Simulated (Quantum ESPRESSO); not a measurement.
**A series of single points on TiPd**

System: TiPd (2 atoms in the cell).
Method: Kohn-Sham DFT of a periodic cell, PBEsol, GBRV 1.5 PBEsol, no spin polarisation (Quantum ESPRESSO 7.5).

The 7 runs differ only in the geometry, by an even scaling of the cell at fixed fractional positions. The structure derives from an entry of the Crystallography Open Database.

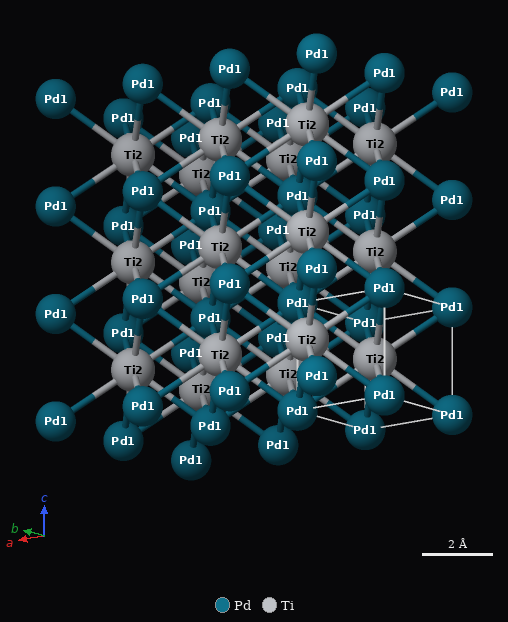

Figure 1. The structure of run 4 (ball-and-stick view of the cell of the calculation, repeated 3 × 2 × 3, seen at an oblique angle; atoms are numbered from 1 in the order of the input). An atom can appear more than once, as a periodic image.

## Input of run 4
```
&CONTROL
  calculation = 'scf'
  prefix = 'pwscf'
  outdir = './tmp'
  pseudo_dir = './pseudo'
  tprnfor = .true.
  tstress = .true.
  disk_io = 'low'
/
&SYSTEM
  ibrav = 0
  nat = 2
  ntyp = 2
  ecutwfc = 45
  ecutrho = 360
  nbnd = 21
  occupations = 'smearing'
  smearing = 'fd'
  degauss = 0.00367493
/
&ELECTRONS
  conv_thr = 4d-10
  electron_maxstep = 120
  mixing_beta = 0.5
/
ATOMIC_SPECIES
Pd   106.4200 pd_pbesol_v1.4.uspp.F.UPF
Ti    47.8670 ti_pbesol_v1.4.uspp.F.UPF
CELL_PARAMETERS angstrom
   3.1800000000    0.0000000000    0.0000000000
   0.0000000000    3.1800000000    0.0000000000
   0.0000000000    0.0000000000    3.1800000000
ATOMIC_POSITIONS crystal
Pd     0.0000000000    0.0000000000    0.0000000000
Ti     0.5000000000    0.5000000000    0.5000000000
K_POINTS automatic
8 8 8 0 0 0
```

## File pp_density.in of run 4
```
&INPUTPP
  prefix = 'pwscf'
  outdir = './tmp'
  filplot = 'density.dat'
  plot_num = 0
/
&PLOT
  nfile = 1
  filepp(1) = 'density.dat'
  iflag = 3
  output_format = 6
  fileout = 'density.cube'
/
```

## File pp_potential.in of run 4
```
&INPUTPP
  prefix = 'pwscf'
  outdir = './tmp'
  filplot = 'potential.dat'
  plot_num = 11
/
&PLOT
  nfile = 1
  filepp(1) = 'potential.dat'
  iflag = 3
  output_format = 6
  fileout = 'potential.cube'
/
```

Command:
```bash
OMP_NUM_THREADS=1 mpirun -n 2 pw.x -nk 2 -in pw.in > pw.out
OMP_NUM_THREADS=1 mpirun -n 1 pp.x -in pp_density.in > pp_density.out
OMP_NUM_THREADS=1 mpirun -n 1 pp.x -in pp_potential.in > pp_potential.out
```

Run 6 has the same physical settings and fractional positions; its lattice vectors (Å) are:
```
   3.221847    0.000000    0.000000
   0.000000    3.221847    0.000000
   0.000000    0.000000    3.221847
```

## Results, with one run withheld

| run | volume per atom (Å³) | free energy per atom, from the lowest run given (meV) | pressure (GPa) |
| --- | --- | --- | --- |
| 1 | 15.114 | 2.63 | 3.00 |
| 2 | 15.436 | 0.00 | −0.71 |
| 3 | 15.757 | 4.44 | −4.03 |
| 4 | 16.079 | 15.14 | −6.97 |
| 5 | 16.400 | 31.44 | −9.60 |
| 6 | 16.722 | ? | ? |
| 7 | 17.043 | 78.47 | −13.99 |

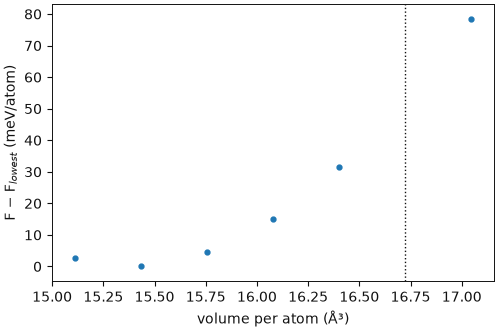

Figure 2. Free energy per atom of the runs given; the dotted line marks run 6.

Estimate the energy of run 6 from the others.

A cubic polynomial in V^(−2/3) (the Birch–Murnaghan form), fitted to the 6 runs given, misses them by at most 0.01 meV per atom. With x = V^(−2/3) − 0.15781 Å⁻², it reads F = 10.194 − 5351.9 x + 6.9324e+05 x² + 1.1358e+06 x³ (meV per atom). At run 6 it gives 52.77 meV per atom, and the run itself gives 52.75. The slope of the fit gives a pressure −dF/dV of −11.77 GPa there, and the run prints −11.93 GPa. The two needn't agree exactly: the fit is approximate, and the printed stress carries an error of its own. The fit has its minimum at 15.389 Å³ per atom, where V d²F/dV² gives 171 GPa: the bulk modulus at this level, since symmetry fixes the shape and the positions.

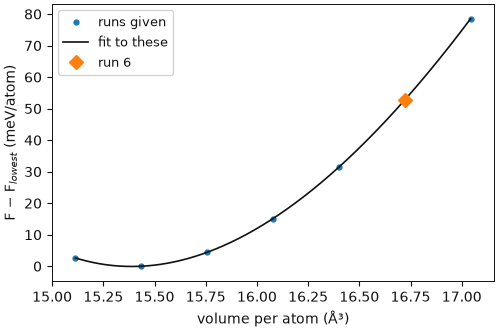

Figure 3. The fit and the withheld run.

## Some lines of the output (run 6)
```
[...]
     total energy              =    -317.85188225 Ry
     total energy              =    -317.84583039 Ry
     total energy              =    -317.84952311 Ry
     total energy              =    -317.84917934 Ry
     total energy              =    -317.84928764 Ry
     total energy              =    -317.84928464 Ry
     total energy              =    -317.84928344 Ry
     total energy              =    -317.84928462 Ry
     total energy              =    -317.84928461 Ry
     the Fermi energy is    15.4770 ev
!    total energy              =    -317.84928461 Ry
     The total energy is F=E-TS. E is the sum of the following terms:
     Computing stress (Cartesian axis) and pressure
          total   stress  (Ry/bohr**3)                   (kbar)     P=     -119.28
```

Notes on the run: negative rho.

Timing: 7 timed runs behind this (PBEsol single point; inputs of 2 atoms) took 11 to 18 s of wall time each (median 13 s), on 2 MPI ranks of Arm Neoverse V2. The hosts were shared with other jobs.
